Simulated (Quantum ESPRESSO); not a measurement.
Run report: BeS, band-structure run (part 1 of 2)

- system: BeS (F-43m, 2 atoms in the cell)
- method: Kohn-Sham DFT of a periodic cell, PBEsol, GBRV 1.5 PBEsol, no spin polarisation (Quantum ESPRESSO 7.5)

The structure derives from an entry of the Crystallography Open Database.

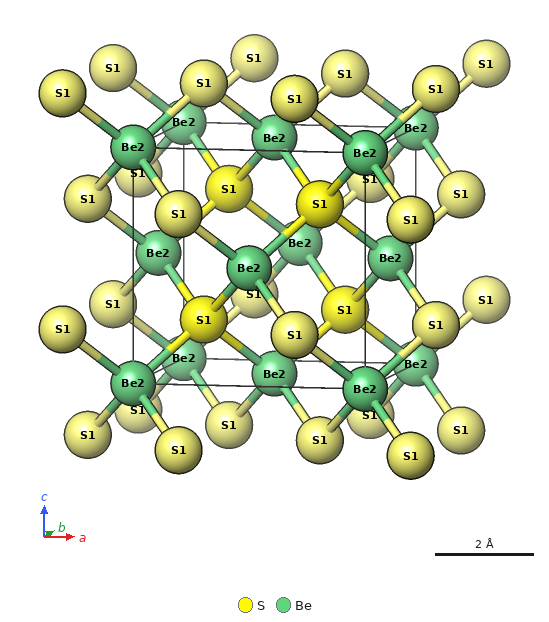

*The structure as given in the input (ball-and-stick view of the cell 4 times as large as that of the calculation, set on its symmetry axes, seen slightly off an axis; neighbours outside the cell are drawn fainter; atoms are numbered from 1 in the order of the input). An atom can appear more than once, as a periodic image.*

Near neighbours in the periodic cell (some may lie outside the picture): S has 4 Be at 2.10 Å; Be has 4 S at 2.10 Å.

## Input
```
&CONTROL
  calculation = 'scf'
  prefix = 'pwscf'
  outdir = './tmp'
  pseudo_dir = './pseudo'
  tprnfor = .true.
  tstress = .true.
  disk_io = 'low'
/
&SYSTEM
  ibrav = 0
  nat = 2
  ntyp = 2
  ecutwfc = 45
  ecutrho = 360
  nbnd = 10
  occupations = 'smearing'
  smearing = 'fd'
  degauss = 0.00367493
/
&ELECTRONS
  conv_thr = 4d-10
  electron_maxstep = 120
  mixing_beta = 0.5
/
ATOMIC_SPECIES
S     32.0600 s_pbesol_v1.4.uspp.F.UPF
Be     9.0122 be_pbesol_v1.4.uspp.F.UPF
CELL_PARAMETERS angstrom
   0.0000000000    2.4250000000    2.4250000000
   2.4250000000    0.0000000000    2.4250000000
   2.4250000000    2.4250000000    0.0000000000
ATOMIC_POSITIONS crystal
S      0.7500000000    0.7500000000    0.7500000000
Be     0.0000000000    0.0000000000    0.0000000000
K_POINTS automatic
9 9 9 0 0 0
```

## File bands.in
```
&CONTROL
  calculation = 'bands'
  prefix = 'pwscf'
  outdir = './tmp'
  pseudo_dir = './pseudo'
  disk_io = 'low'
  verbosity = 'high'
/
&SYSTEM
  ibrav = 0
  nat = 2
  ntyp = 2
  ecutwfc = 45
  ecutrho = 360
  nbnd = 10
  occupations = 'smearing'
  smearing = 'fd'
  degauss = 0.00367493
/
&ELECTRONS
  conv_thr = 1d-08
  electron_maxstep = 120
  mixing_beta = 0.5
  diago_full_acc = .true.
  startingwfc = 'random'
/
ATOMIC_SPECIES
S     32.0600 s_pbesol_v1.4.uspp.F.UPF
Be     9.0122 be_pbesol_v1.4.uspp.F.UPF
CELL_PARAMETERS angstrom
   0.0000000000    2.4250000000    2.4250000000
   2.4250000000    0.0000000000    2.4250000000
   2.4250000000    2.4250000000    0.0000000000
ATOMIC_POSITIONS crystal
S      0.7500000000    0.7500000000    0.7500000000
Be     0.0000000000    0.0000000000    0.0000000000
K_POINTS crystal
60
 0.0000000000  0.0000000000  0.0000000000 1
 0.0625000000  0.0000000000  0.0625000000 1
 0.1250000000  0.0000000000  0.1250000000 1
 0.1875000000  0.0000000000  0.1875000000 1
 0.2500000000  0.0000000000  0.2500000000 1
 0.3125000000  0.0000000000  0.3125000000 1
 0.3750000000  0.0000000000  0.3750000000 1
 0.4375000000  0.0000000000  0.4375000000 1
 0.5000000000  0.0000000000  0.5000000000 1
 0.5000000000  0.0625000000  0.5625000000 1
 0.5000000000  0.1250000000  0.6250000000 1
 0.5000000000  0.1875000000  0.6875000000 1
 0.5000000000  0.2500000000  0.7500000000 1
 0.4375000000  0.3125000000  0.7500000000 1
 0.3750000000  0.3750000000  0.7500000000 1
 0.3375000000  0.3375000000  0.6750000000 1
 0.3000000000  0.3000000000  0.6000000000 1
 0.2625000000  0.2625000000  0.5250000000 1
 0.2250000000  0.2250000000  0.4500000000 1
 0.1875000000  0.1875000000  0.3750000000 1
 0.1500000000  0.1500000000  0.3000000000 1
 0.1125000000  0.1125000000  0.2250000000 1
 0.0750000000  0.0750000000  0.1500000000 1
 0.0375000000  0.0375000000  0.0750000000 1
 0.0000000000  0.0000000000  0.0000000000 1
 0.0625000000  0.0625000000  0.0625000000 1
 0.1250000000  0.1250000000  0.1250000000 1
 0.1875000000  0.1875000000  0.1875000000 1
 0.2500000000  0.2500000000  0.2500000000 1
 0.3125000000  0.3125000000  0.3125000000 1
 0.3750000000  0.3750000000  0.3750000000 1
 0.4375000000  0.4375000000  0.4375000000 1
 0.5000000000  0.5000000000  0.5000000000 1
 0.5250000000  0.4500000000  0.5250000000 1
 0.5500000000  0.4000000000  0.5500000000 1
 0.5750000000  0.3500000000  0.5750000000 1
 0.6000000000  0.3000000000  0.6000000000 1
 0.6250000000  0.2500000000  0.6250000000 1
 0.5833333333  0.2500000000  0.6666666667 1
 0.5416666667  0.2500000000  0.7083333333 1
 0.5000000000  0.2500000000  0.7500000000 1
 0.5000000000  0.2857142857  0.7142857143 1
 0.5000000000  0.3214285714  0.6785714286 1
 0.5000000000  0.3571428571  0.6428571429 1
 0.5000000000  0.3928571429  0.6071428571 1
 0.5000000000  0.4285714286  0.5714285714 1
 0.5000000000  0.4642857143  0.5357142857 1
 0.5000000000  0.5000000000  0.5000000000 1
 0.4821428571  0.4821428571  0.5357142857 1
 0.4642857143  0.4642857143  0.5714285714 1
 0.4464285714  0.4464285714  0.6071428571 1
 0.4285714286  0.4285714286  0.6428571429 1
 0.4107142857  0.4107142857  0.6785714286 1
 0.3928571429  0.3928571429  0.7142857143 1
 0.3750000000  0.3750000000  0.7500000000 1
 0.6250000000  0.2500000000  0.6250000000 1
 0.5937500000  0.1875000000  0.5937500000 1
 0.5625000000  0.1250000000  0.5625000000 1
 0.5312500000  0.0625000000  0.5312500000 1
 0.5000000000  0.0000000000  0.5000000000 1
```

Run on 2 threads of Intel Xeon (Granite Rapids), 192 GiB of memory available, shared host.

Launched with:
```bash
OMP_NUM_THREADS=1 mpirun -n 2 pw.x -nk 2 -in pw.in > pw.out
OMP_NUM_THREADS=1 mpirun -n 2 pw.x -nk 2 -in bands.in > bands.out
```

## The program's output
```
This program is part of the open-source Quantum ESPRESSO suite
     for quantum simulation of materials; please cite
         "P. Giannozzi et al., J. Phys.:Condens. Matter 21 395502 (2009);
         "P. Giannozzi et al., J. Phys.:Condens. Matter 29 465901 (2017);
         "P. Giannozzi et al., J. Chem. Phys. 152 154105 (2020);
          URL
     in publications or presentations arising from this work. More details at

     Message from routine setup:
     using ibrav=0 with symmetry is DISCOURAGED, use correct ibrav instead

     K-points division:     npool     =       2
     Subspace diagonalization in iterative solution of the eigenvalue problem:
     a serial algorithm will be used

     G-vector sticks info
     --------------------
     sticks:   dense  smooth     PW     G-vecs:    dense   smooth      PW
     Sum        1039     511    163                22219     7799    1411

     Using Slab Decomposition

     bravais-lattice index     =            0
     lattice parameter (alat)  =       6.4808  a.u.
     unit-cell volume          =     192.4695 (a.u.)^3
     number of atoms/cell      =            2
     number of atomic types    =            2
     number of electrons       =        10.00
     number of Kohn-Sham states=           10
     kinetic-energy cutoff     =      45.0000  Ry
     charge density cutoff     =     360.0000  Ry
     scf convergence threshold =      4.0E-10
     mixing beta               =       0.5000
     number of iterations used =            8  plain     mixing
     Exchange-correlation= SLA  PW   PSX  PSC
                           (   1   4  10   8   0   0   0)

     celldm(1)=   6.480755  celldm(2)=   0.000000  celldm(3)=   0.000000
     celldm(4)=   0.000000  celldm(5)=   0.000000  celldm(6)=   0.000000

     crystal axes: (cart. coord. in units of alat)
               a(1) = (   0.000000   0.707107   0.707107 )
               a(2) = (   0.707107   0.000000   0.707107 )
               a(3) = (   0.707107   0.707107   0.000000 )

     reciprocal axes: (cart. coord. in units 2 pi/alat)
               b(1) = ( -0.707107  0.707107  0.707107 )
               b(2) = (  0.707107 -0.707107  0.707107 )
               b(3) = (  0.707107  0.707107 -0.707107 )

     PseudoPot. # 1 for S  read from file:
     s_pbesol_v1.4.uspp.F.UPF
     Pseudo is Ultrasoft + core correction, Zval =  6.0
     Generated by new atomic code, or converted to UPF format
     Using radial grid of  907 points,  6 beta functions with:
                l(1) =   0
                l(2) =   0
                l(3) =   1
                l(4) =   1
                l(5) =   2
                l(6) =   2
     Q(r) pseudized with  8 coefficients,  rinner =    1.300   1.300   1.300
                                                       1.300   1.300

     PseudoPot. # 2 for Be read from file:
     be_pbesol_v1.4.uspp.F.UPF
     Pseudo is Ultrasoft, Zval =  4.0
     Generated by new atomic code, or converted to UPF format
     Using radial grid of  769 points,  6 beta functions with:
                l(1) =   0
                l(2) =   0
                l(3) =   0
                l(4) =   1
                l(5) =   1
                l(6) =   2
     Q(r) pseudized with 10 coefficients,  rinner =    1.000   1.000   1.000
                                                       1.000   1.000

     atomic species   valence    mass     pseudopotential
     S                 6.00    32.06000     S ( 1.00)
     Be                4.00     9.01220     Be( 1.00)

     24 Sym. Ops. (no inversion) found

   Cartesian axes

     site n.     atom                  positions (alat units)
         1        S      tau(   1) = (   1.0606602   1.0606602   1.0606602  )
         2        Be     tau(   2) = (   0.0000000   0.0000000   0.0000000  )

     number of k points=    35  Fermi-Dirac smearing, width (Ry)=  0.0037
                       cart. coord. in units 2pi/alat
        k(    1) = (   0.0000000   0.0000000   0.0000000), wk =   0.0027435
        k(    2) = (   0.0785674   0.0785674  -0.0785674), wk =   0.0219479
        k(    3) = (   0.1571348   0.1571348  -0.1571348), wk =   0.0219479
        k(    4) = (   0.2357023   0.2357023  -0.2357023), wk =   0.0219479
        k(    5) = (   0.3142697   0.3142697  -0.3142697), wk =   0.0219479
        k(    6) = (   0.1571348   0.0000000  -0.0000000), wk =   0.0164609
        k(    7) = (   0.2357023   0.0785674  -0.0785674), wk =   0.0658436
        k(    8) = (   0.3142697   0.1571348  -0.1571348), wk =   0.0658436
        k(    9) = (   0.3928371   0.2357023  -0.2357023), wk =   0.0658436
        k(   10) = (  -0.2357023  -0.3928371   0.3928371), wk =   0.0658436
        k(   11) = (  -0.1571348  -0.3142697   0.3142697), wk =   0.0658436
        k(   12) = (  -0.0785674  -0.2357023   0.2357023), wk =   0.0658436
        k(   13) = (  -0.0000000  -0.1571348   0.1571348), wk =   0.0329218
        k(   14) = (   0.3142697   0.0000000  -0.0000000), wk =   0.0164609
        k(   15) = (   0.3928371   0.0785674  -0.0785674), wk =   0.0658436
        k(   16) = (   0.4714045   0.1571348  -0.1571348), wk =   0.0658436
        k(   17) = (  -0.1571348  -0.4714045   0.4714045), wk =   0.0658436
        k(   18) = (  -0.0785674  -0.3928371   0.3928371), wk =   0.0658436
        k(   19) = (  -0.0000000  -0.3142697   0.3142697), wk =   0.0329218
        k(   20) = (   0.4714045   0.0000000  -0.0000000), wk =   0.0164609
        k(   21) = (   0.5499719   0.0785674  -0.0785674), wk =   0.0658436
        k(   22) = (  -0.0785674  -0.5499719   0.5499719), wk =   0.0658436
        k(   23) = (  -0.0000000  -0.4714045   0.4714045), wk =   0.0329218
        k(   24) = (   0.6285394   0.0000000  -0.0000000), wk =   0.0164609
        k(   25) = (  -0.0000000  -0.6285394   0.6285394), wk =   0.0329218
        k(   26) = (   0.3142697   0.1571348  -0.0000000), wk =   0.0658436
        k(   27) = (   0.3928371   0.2357023  -0.0785674), wk =   0.1316872
        k(   28) = (  -0.2357023  -0.3928371   0.5499719), wk =   0.1316872
        k(   29) = (   0.4714045   0.1571348  -0.0000000), wk =   0.0658436
        k(   30) = (  -0.1571348  -0.4714045   0.6285394), wk =   0.1316872
        k(   31) = (  -0.0785674  -0.3928371   0.5499719), wk =   0.1316872
        k(   32) = (   0.0000000  -0.3142697   0.4714045), wk =   0.0658436
        k(   33) = (  -0.0785674  -0.5499719   0.7071068), wk =   0.0658436
        k(   34) = (  -0.0000000  -0.4714045   0.6285394), wk =   0.0658436
        k(   35) = (  -0.0785674  -0.3928371   0.7071068), wk =   0.0658436

     Dense  grid:    22219 G-vectors     FFT dimensions: (  40,  40,  40)

     Smooth grid:     7799 G-vectors     FFT dimensions: (  27,  27,  27)

     Initial potential from superposition of free atoms

     starting charge       9.9998, renormalised to      10.0000
     Starting wfcs are    9 randomized atomic wfcs +    1 random wfcs

     Self-consistent Calculation

     iteration #  1     ecut=    45.00 Ry     beta= 0.50
     Davidson diagonalization with overlap
     ethr =  1.00E-02,  avg # of iterations =  6.0

     Threshold (ethr) on eigenvalues was too large:
     Diagonalizing with lowered threshold

     Davidson diagonalization with overlap
     ethr =  4.11E-04,  avg # of iterations =  2.4

     total energy              =     -52.27112587 Ry
     estimated scf accuracy    <       0.04152461 Ry
```

The PBEsol band structure behind this (2 atoms in its input) took 11 s of wall time on 2 MPI ranks of Intel Xeon 6975P-C (Granite Rapids). The machine was shared with other jobs, which can slow a run.
